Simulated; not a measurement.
**RuC32O4 (slab): density, localisation and related maps**

Input file:

```
crystal:
  lattice:
    - [9.8601980332, 0.0, 0.0]
    - [-4.9300990166, 8.5391819831, 0.0]
    - [0.0, 0.0, 19.9761100064]
  atoms:
    - { symbol: C, position: [0.4166666667, 0.3333333333, 0.4004783713] }
    - { symbol: C, position: [0.4166666667, 0.5833333333, 0.4004783713] }
    - { symbol: C, position: [0.4166666667, 0.8333333333, 0.4004783713] }
    - { symbol: C, position: [0.4166666667, 0.0833333333, 0.4004783713] }
    - { symbol: C, position: [0.6666666667, 0.3333333333, 0.4004783713] }
    - { symbol: C, position: [0.6666666667, 0.5833333333, 0.4004783713] }
    - { symbol: C, position: [0.6666666667, 0.8333333333, 0.4004783713] }
    - { symbol: C, position: [0.6666666667, 0.0833333333, 0.4004783713] }
    - { symbol: C, position: [0.9166666667, 0.3333333333, 0.4004783713] }
    - { symbol: C, position: [0.9166666667, 0.5833333333, 0.4004783713] }
    - { symbol: C, position: [0.9166666667, 0.8333333333, 0.4004783713] }
    - { symbol: C, position: [0.9166666667, 0.0833333333, 0.4004783713] }
    - { symbol: C, position: [0.1666666667, 0.3333333333, 0.4004783713] }
    - { symbol: C, position: [0.1666666667, 0.5833333333, 0.4004783713] }
    - { symbol: C, position: [0.1666666667, 0.8333333333, 0.4004783713] }
    - { symbol: C, position: [0.1666666667, 0.0833333333, 0.4004783713] }
    - { symbol: C, position: [0.3333333333, 0.1666666667, 0.4005589678] }
    - { symbol: C, position: [0.3333333333, 0.4166666667, 0.4005589678] }
    - { symbol: C, position: [0.3333333333, 0.6666666667, 0.4005589678] }
    - { symbol: C, position: [0.3333333333, 0.9166666667, 0.4005589678] }
    - { symbol: C, position: [0.5833333333, 0.1666666667, 0.4005589678] }
    - { symbol: C, position: [0.5833333333, 0.4166666667, 0.4005589678] }
    - { symbol: C, position: [0.5833333333, 0.6666666667, 0.4005589678] }
    - { symbol: C, position: [0.5833333333, 0.9166666667, 0.4005589678] }
    - { symbol: C, position: [0.8333333333, 0.1666666667, 0.4005589678] }
    - { symbol: C, position: [0.8333333333, 0.4166666667, 0.4005589678] }
    - { symbol: C, position: [0.8333333333, 0.6666666667, 0.4005589678] }
    - { symbol: C, position: [0.8333333333, 0.9166666667, 0.4005589678] }
    - { symbol: C, position: [0.0833333333, 0.1666666667, 0.4005589678] }
    - { symbol: C, position: [0.0833333333, 0.4166666667, 0.4005589678] }
    - { symbol: C, position: [0.0833333333, 0.6666666667, 0.4005589678] }
    - { symbol: C, position: [0.0833333333, 0.9166666667, 0.4005589678] }
    - { symbol: Ru, position: [0.8116861999, -0.1095080217, 0.5576115671] }
    - { symbol: O, position: [0.8333333333, 0.0416666667, 0.5081875301] }
    - { symbol: O, position: [0.6496183649, -0.1718043985, 0.6070305981] }
    - { symbol: O, position: [0.9737606007, -0.0472215294, 0.6070305981] }
    - { symbol: O, position: [0.7900499515, -0.2606810081, 0.5081875301] }
basis:
  ecutwfc: 420
kpoints:
  mp_grid: { grid: [2, 2, 1] }
hamiltonian:
  xc: pbe
  dispersion: d3bj
scf:
  occupations: { method: gaussian, width: 0.05 }
output:
  forces: true
  eigenvalues: true
  write_density: true
  write_potential: true
  elf: true
  volumetric_format: npy
relax:
  adjacent_minimum: "off"
  f_tol: 0.04
  max_steps: 100
  constraints: [{ sites: [0] }]
efield:
  axis: 3
  dipole_correction: true
  ramp_width: 0.04
```

Launched as:

```sh
dft run input.yaml --threads 4 --pin off --max-ram 10240MiB --backend cpu --events-out ev --progress --plain --runs-dir out
```

The fields are those of the run's last geometry, not of the input's.

Computed without spin polarisation.

All numbers below come from DFT PBE+D3(BJ), scalar-relativistic, plane waves, PAW.

In a PAW calculation such maps are meaningful between the atoms, not at the nuclei.

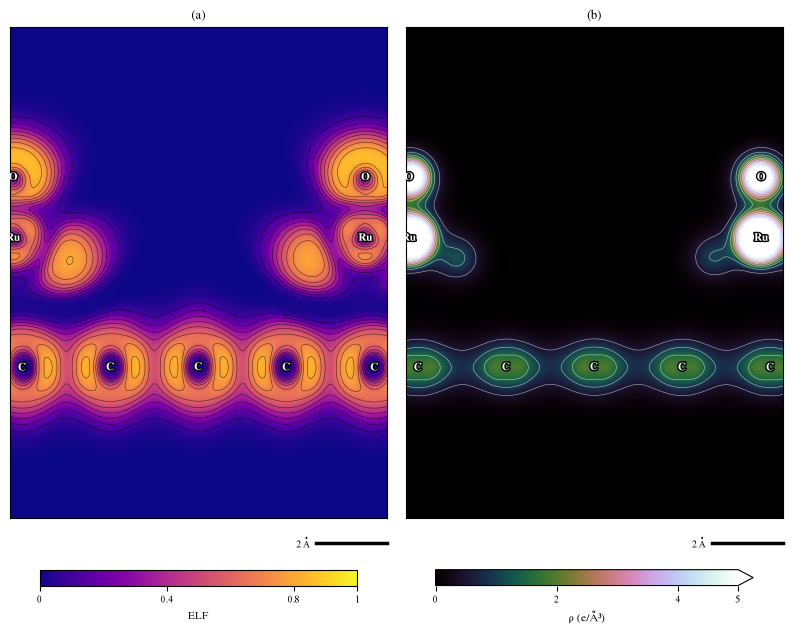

Figure 1. (a) electron localisation function; (b) valence pseudo-density on the (010) plane of the calculation cell, a cut from vacuum to vacuum.

Read the bonding off the picture.

Answer. Atoms in the plane: C, Ru and O.
Atoms just off the plane (C, 0.7 Å away and O, 0.7 Å away) can leave unmarked features too.
Ru–O (1.70 Å): ρ at the midpoint is about 2 e/Å³; the ELF peaks at about 0.70 in the valence shell of O, 0.5 Å from its nucleus, and drops to about 0.40 between the two atoms.
The density dies away to nearly zero in the vacuum.
The features right at Ru lie inside the PAW spheres, where the map follows smoothed inner orbitals and isn't to be read closely.

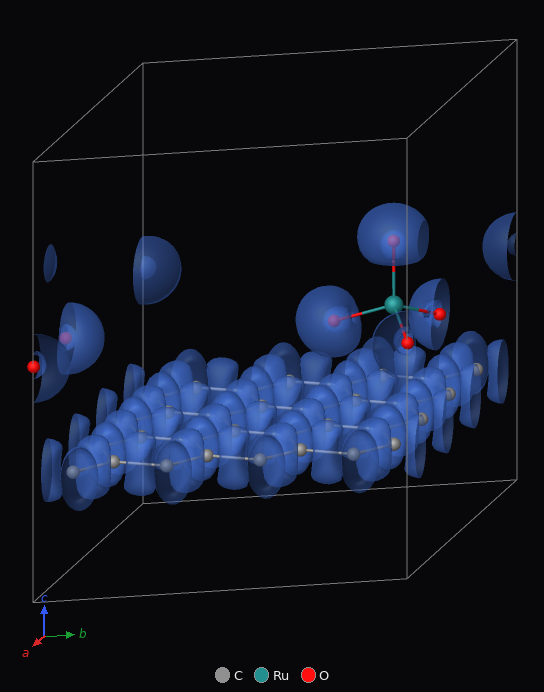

Figure 2. Isosurface of the ELF at 0.7 (blue), seen slightly off an axis. Only the valence region is drawn (cores and ρ < 0.01 e/Å³ removed). Sticks mark near contacts.

What do the ELF domains correspond to?

Answer. The ELF exceeds this value in 48 regions between bonded C–C atoms (shared pairs) and four regions wrapped around O (the valence shell of each), counted in one cell of 37 atoms. Counts are for one cell; the picture repeats the cell along the surface. Profiles from the grid: C–C (1.42 Å): the ELF peaks at about 0.95 between the atoms, as expected for localised, covalent bonding.

Timing: the PBE+D3(BJ) relaxation behind this (37 atoms in its input) took 4.5 min on 4 threads of Intel Xeon 6975P-C (Granite Rapids), with a peak memory of 4.2 GiB. The host was shared, and the program was a development build.
